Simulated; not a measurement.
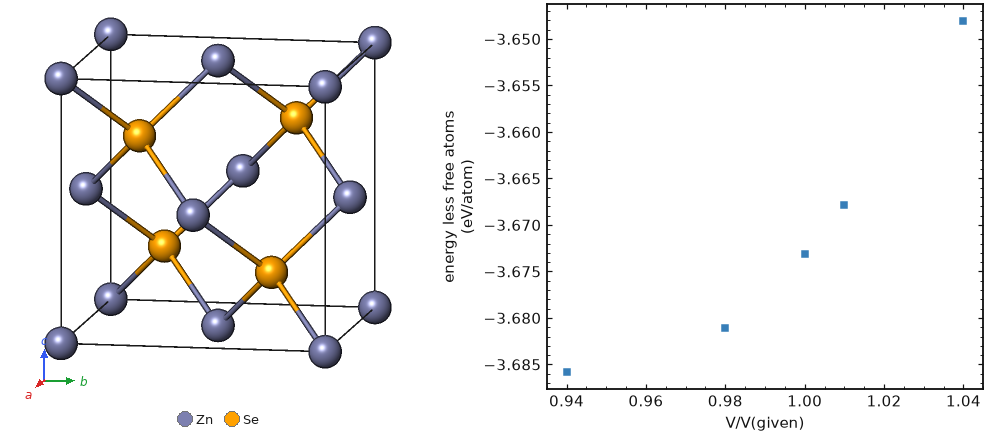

The plot gives the computed energy less free atoms against V/V(given) for ZnSe, space group F-43m (No. 216). The conventional cell is drawn beside the plot.

The given structure:
```
CELL_PARAMETERS angstrom
0.00000 2.83380 2.83380
2.83380 0.00000 2.83380
2.83380 2.83380 0.00000
ATOMIC_POSITIONS crystal
Zn 0.00000 0.00000 0.00000
Se 0.75000 0.75000 0.75000
```

Computed with an electronic-structure code: periodic Kohn-Sham DFT of a crystal at fixed atoms, scaled to the stated factor times the given cell; pressure positive in compression, energy less spherical unpolarised free atoms. Level: LDA.

method all-electron LAPW; relativity scalar; k mesh 8×8×8; occupations Fermi–Dirac; smearing width 0.03 eV; basis error target 0.25 (meV/atom); nucleus Gaussian.

V(given) is 22.76 Å³/atom.

From this curve and the settings, what does the calculation give for the pressure at the same points?

The pressure falls from 0.633 GPa at V/V(given) 0.94 to −5.364 GPa at 1.04, and changes sign near 0.95.

```
V/V(given)  pressure (GPa)
      0.94           0.633
      0.98          -2.193
      1.00          -3.377
      1.01          -3.918
      1.04          -5.364
```

Run times: 5 timed runs behind this (inputs of 2 atoms) needed 16 to 19 s of wall time each (median 19 s), on one thread of Intel Xeon 6975P-C (Granite Rapids) or Intel Xeon Platinum 8488C (Sapphire Rapids). The hosts were shared with other jobs. The program was a development build.
